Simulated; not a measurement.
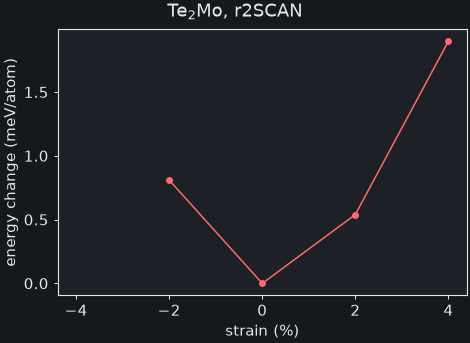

Plotted: energy change against strain for Te₂Mo, space group P6_3/mmc (No. 194).

Cell as given: a = 3.563 Å, b = 3.563 Å, c = 14.732 Å, α = 90.00°, β = 90.00°, γ = 120.00°; 6 atoms.

Calculation: energy, stress and cell of a relaxed crystal along a series of strains, atoms and what the cell freedom names relaxed within the symmetry; plane waves with PAW datasets, Γ-centred k mesh; energies extrapolated to zero smearing. Level: r2SCAN, no spin polarisation.

```tsv
setting	value
wave cutoff	500 eV
k mesh	12×12×2
occupations	Gaussian
smearing width	0.02 eV
strain kind	stretch along c with a and b held
cell freedom	cell held, only c stretched
```

The point at strain −4 % is left out of the plot. What does the calculation give there?

```
strain (%)  energy change (meV/atom)
        -4                      3.73
```

Wall times with 6 atoms in the input: r2SCAN single point, 39 s; r2SCAN relaxation (4 runs), 3.8 to 4.1 min each. They ran on one thread of Intel Xeon Platinum 8259CL (Skylake/Cascade Lake). This isn't a like-for-like benchmark. The hosts were shared, and the program was a development build.
